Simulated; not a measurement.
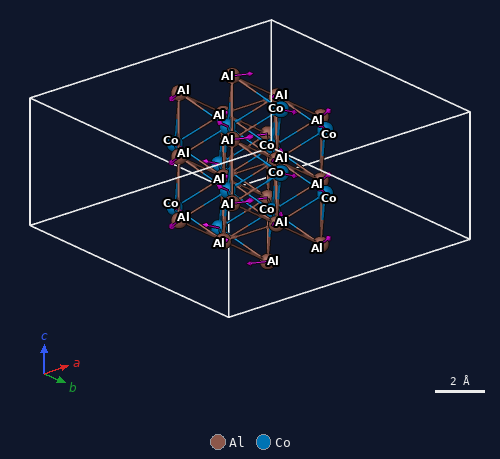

A relaxation of a wire of composition AlCo. The starting structure is drawn; purple arrows show the displacements (the part carried along by the change of the cell is left out), 3 times their true length.

Style: ball-and-stick. Shown: the 2 repeat of the cell, with the vacuum cut short, from a free direction.

Case: wire along [0 0 1], 12 atoms a period.

Computed with DFT PBEsol, scalar-relativistic, plane waves, PAW.

The input:
```yaml
crystal:
  lattice:
    - [14.6, 0.0, 0.0]
    - [0.0, 14.9, 0.0]
    - [0.0, 0.0, 2.8225855362]
  atoms:
    - { symbol: Al, position: [0.4033361118, 0.3105647291, 0.0] }
    - { symbol: Al, position: [0.4033361118, 0.5, 0.0] }
    - { symbol: Al, position: [0.4033361118, 0.6894352709, 0.0] }
    - { symbol: Al, position: [0.5966638882, 0.3105647291, 0.0] }
    - { symbol: Al, position: [0.5966638882, 0.5, 0.0] }
    - { symbol: Al, position: [0.5966638882, 0.6894352709, 0.0] }
    - { symbol: Co, position: [0.3066722235, 0.4052823646, 0.5] }
    - { symbol: Co, position: [0.3066722235, 0.5947176354, 0.5] }
    - { symbol: Co, position: [0.5, 0.4052823646, 0.5] }
    - { symbol: Co, position: [0.5, 0.5947176354, 0.5] }
    - { symbol: Co, position: [0.6933277765, 0.4052823646, 0.5] }
    - { symbol: Co, position: [0.6933277765, 0.5947176354, 0.5] }
basis:
  ecutwfc: 420
kpoints:
  mp_grid: { grid: [1, 1, 19] }
hamiltonian:
  xc: pbesol
scf:
  occupations: { method: gaussian, width: 0.05 }
output:
  forces: true
  stress: true
  eigenvalues: true
  populations: true
  write_density: true
  write_potential: true
  elf: true
  volumetric_format: npy
relax:
  adjacent_minimum: "off"
  f_tol: 0.02
  max_steps: 45
  cell: { fix: [a, b, alpha, beta, gamma], stress_tol: 0.03 }
```

Run as
```bash
dft run input.yaml --threads 4 --pin off --max-ram 11264MiB --backend cpu --events-out ev --progress --plain --runs-dir out
```

What happened in the run?

The largest moves relative to the structure's centre, 0.32 Å, are those of Al1, Al3, Al4 and Al6. By element the largest moves are Al 0.32 Å, Co 0.28 Å. Along the periodic axis the drawn cell goes c 5.645 → 5.280 Å (−6.5 %). Some distances before and after: Co11–Co12 2.823 → 2.302 Å, Al2–Al5 2.823 → 2.608 Å, Al1–Al1 2.823 → 2.640 Å, Al1–Al2 2.823 → 2.723 Å. New near contacts form: Co11–Co12 (2.82 → 2.30 Å), Co7–Co8 (2.82 → 2.30 Å). Bond angles that change, for instance: Al5–Co12–Al6 109.5° → 105.9°, Al5–Co12–Al5 70.5° → 67.3°, Al6–Co12–Al6 70.5° → 67.8°. Over 8 accepted moves (9 points after the start) the energy falls by 1.149 eV per cell of the calculation. The largest force component goes from 1.3 to 0.002 eV/Å. The SCF was repeated once at an unchanged geometry on a basis and grid sized afresh for the cell, which shifted the energy by 4.0 meV per cell of the calculation at most.

Timing: the PBEsol cell relaxation behind this (12 atoms in its input) needed 2.8 min on 4 threads of Intel Xeon Platinum 8259CL (Skylake/Cascade Lake), with a peak memory of 1.6 GiB. The host was shared, and the program was a development build.
